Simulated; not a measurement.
**Ti6O: density, localisation and related maps**

```
CELL_PARAMETERS angstrom
5.10331 0.00000 0.00000
-2.55166 4.41960 0.00000
0.00000 0.00000 9.44736
ATOMIC_POSITIONS crystal
Ti 0.66830 0.00505 0.11903
Ti 0.99495 0.66325 0.11903
Ti 0.33675 0.33170 0.11903
Ti 0.00505 0.66830 0.61903
Ti 0.66325 0.99495 0.61903
Ti 0.33170 0.33675 0.61903
Ti 0.33170 0.99495 0.88097
Ti 0.00505 0.33675 0.88097
Ti 0.66325 0.66830 0.88097
Ti 0.99495 0.33170 0.38097
Ti 0.33675 0.00505 0.38097
Ti 0.66830 0.66325 0.38097
O 0.33333 0.66667 0.75000
O 0.66667 0.33333 0.25000
```

Space group P-31c; computed without spin polarisation.

Method: DFT r2SCAN, scalar-relativistic, plane waves, PAW.

Core electrons are frozen (PAW), and the valence fields are smoothed inside the atomic spheres.

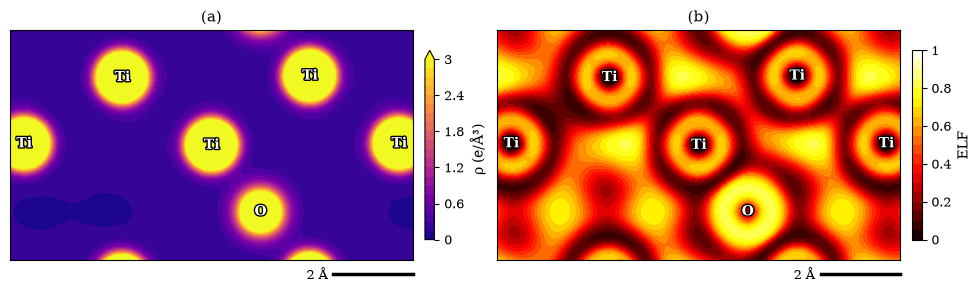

Figure 1. (a) valence pseudo-density; (b) ELF on the (11̄0) plane of the conventional cell.

> Interpret the plot.

- Atoms in the plane: Ti and O.
- Ti–O (2.09 Å): ρ is about 0.47 e/Å³ halfway; the ELF peaks at about 0.80 in the valence shell of O, 0.6 Å from its nucleus, and is about 0.10 at the midpoint (no localised pair shows between them).
- Ti–Ti (2.82 Å): the density is about 0.21 e/Å³ at the midpoint; the ELF is about 0.20 at the midpoint: no shared electron pair shows on this line.
- Ti–Ti (2.98 Å): ρ is about 0.16 e/Å³ halfway; the ELF is about 0.10 at the midpoint; no localised pair shows between them.
- Ti–Ti (3.03 Å): ρ at the midpoint is about 0.18 e/Å³; the ELF is about 0.35 at the midpoint.
- Between the atoms the lowest density in this plane is 0.14 e/Å³.
- The ELF has a maximum of about 0.80 in the space between the atoms, 1.7 Å from four Ti atoms, on no atom or two-centre bond.
- The features right at Ti lie inside the PAW spheres, where the map follows smoothed inner orbitals and isn't to be read closely.

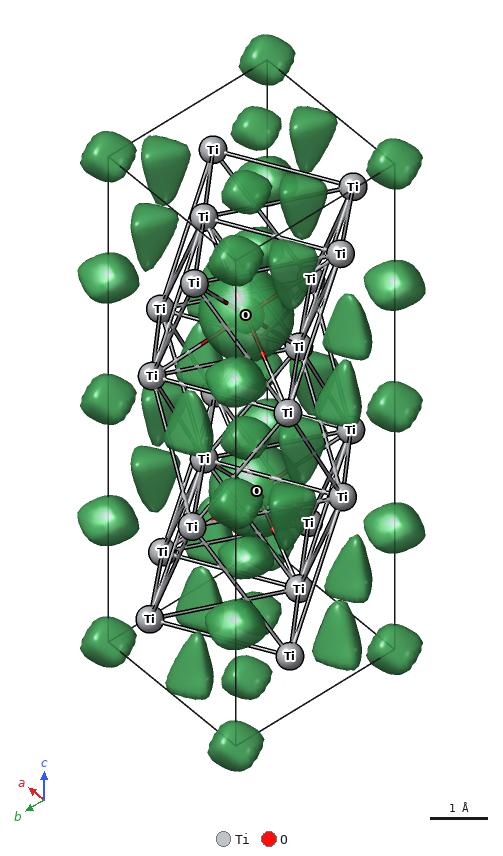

Figure 2. Isosurface of the electron localisation function at 0.65 (green), seen at an oblique angle. Only the valence region is drawn (cores and ρ < 0.01 e/Å³ removed). Sticks mark near contacts.

> Describe the localisation domains.

The surface consists of two regions wrapped around O (the valence shell of each) and 22 pockets between the atoms, centred on no nucleus (multi-centre or interstitial), counted in one cell of 14 atoms. Regions shared between cells count once.


 Ti–Ti (2.81 Å): the ELF is about 0.20 at the midpoint; no shared electron pair shows on this line.

> Does the calculation give a band gap?

It has no gap at the Fermi level in this calculation; for some compounds with open d or f shells that is a failure of the functional, or of the magnetic order tried, and not a property.

Cost: the r2SCAN cell relaxation behind this (14 atoms in its input) took 5.8 min of wall time on 4 threads of Intel Xeon Platinum 8488C (Sapphire Rapids), with a peak memory of 2.3 GiB. Launch command: `dft run input.yaml --threads 4 --pin off --max-ram 10240MiB --backend cpu --events-out ev --progress --plain --runs-dir out`. The host was shared with other jobs. The program was a development build.
